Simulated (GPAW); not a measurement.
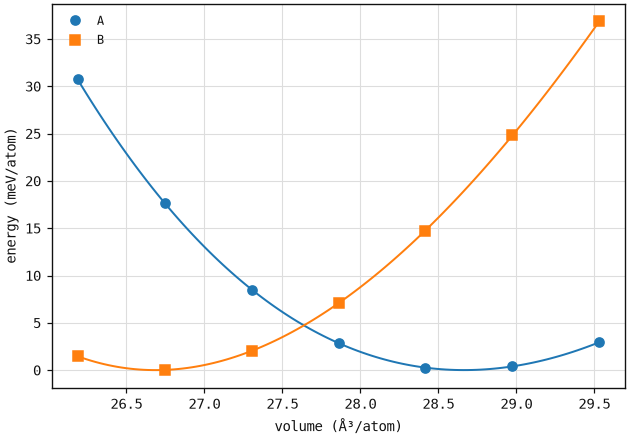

The figure compares two calculations of the energy against volume, each curve from its own zero. The first is for CuI, space group F-43m (No. 216).

The cell holds 2 atoms.

How it was computed, with GPAW 26.7.0: PAW DFT in plane waves, on a grid or in atomic orbitals, no spin polarisation; energies at scaled volumes of the given cell, shape and fractions fixed, counted from the fit's minimum, third-order Birch-Murnaghan fit. Level: BP86.

- k mesh: 6×6×6
- occupations: Fermi–Dirac
- smearing width: 0.05 eV
- potentials: PAW data sets made by gpaw setup for the functional
- wave cutoff: 600 eV
- program settings: basis pw

In the second, the level changes from BP86 to PBEsol.

### Which of A and B is the second calculation, and what did the change do?

B. The equilibrium volume falls from 28.66 to 26.69 Å³/atom (−6.9 %) and the bulk modulus rises from 38.2 to 48.1 GPa (+26 %).

V0 and the bulk modulus come from third-order Birch–Murnaghan fits.

Wall times with 2 atoms in the input: BP86 equation of state, 62 s; PBEsol equation of state, 62 s. They ran on one thread of Arm Neoverse V2. The times give a sense of scale, and aren't a controlled comparison. The hosts were shared, so the times are rough.
